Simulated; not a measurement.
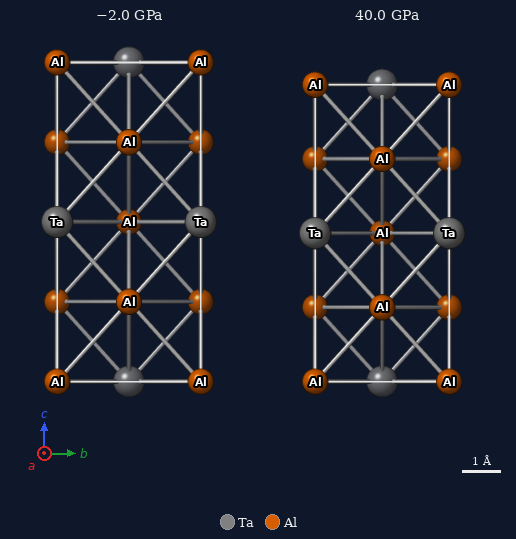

A crystal of TaAl₃ (set up in I4/mmm), relaxed (cell and atoms) at several target pressures. The picture shows the first and the last member. The picture is a ball-and-stick view of the conventional cell (2 times the calculation's cell), seen along the a axis. Lengths and directions refer to the drawn axes.

Computed with an electronic-structure code: DFT PBEsol, scalar-relativistic, plane waves, PAW. Settings: plane-wave cutoff 420 eV; k-point mesh 16 × 16 × 16; occupations gaussian; smearing width 0.1 eV; no spin polarisation; cell and atoms relaxed; force threshold 0.008 eV/Å.

| pressure (GPa) | volume (Å³/atom) | a (Å) | c (Å) |
| --- | --- | --- | --- |
| −2.0 | 15.815 | 3.848 | 8.546 |
| 0.0 | 15.584 | 3.829 | 8.503 |
| 2.0 | ? | ? | ? |
| 5.0 | 15.070 | 3.787 | 8.404 |
| 10.0 | 14.623 | 3.750 | 8.318 |
| 20.0 | 13.893 | 3.688 | 8.172 |
| 40.0 | 12.813 | 3.591 | 7.948 |

**Estimate the missing row from the others, and compare with the calculation.**

Murnaghan's form V = V₀(1 + B′P/B₀)^(−1/B′), with V₀ = 15.584 Å³ from the row at zero pressure, fits the other rows with B₀ = 140 GPa and B′ = 3.65 (largest miss 0.003 Å³). At 2.0 GPa it gives 15.584 × (1 + 3.65 × 2.0/140)^(−1/3.65) = 15.368 Å³ per atom. The calculation gives 15.364 Å³/atom (a = 3.812 Å, c = 8.460 Å). The estimate is 0.004 Å³/atom too high. From the first member to the last: Al–Ta 2.875 → 2.678 Å, Al–Al 2.875 → 2.678 Å, Al–Ta 2.721 → 2.539 Å.

The whole series:

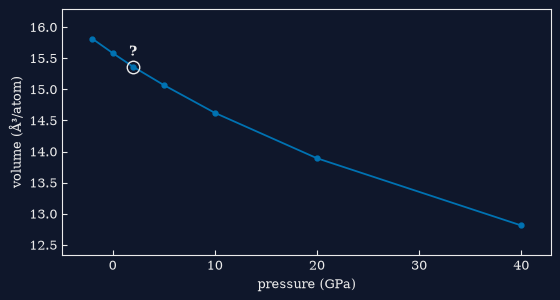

Each member starts from this one structure; whether another phase lies lower wasn't checked.

Cost: 7 of the runs behind this (inputs of 4 atoms) needed 31 to 95 s of wall time each (median 35 s), on one thread of Arm Neoverse V1 or Intel Xeon 6975P-C (Granite Rapids). Among them: PBEsol cell relaxation, 95 s. Launch command: `dft run input.yaml --threads 1 --pin off --max-ram 2560MiB --backend cpu --events-out ev --progress --plain --runs-dir out`. The hosts were shared, so the times are rough. The program was a development build.
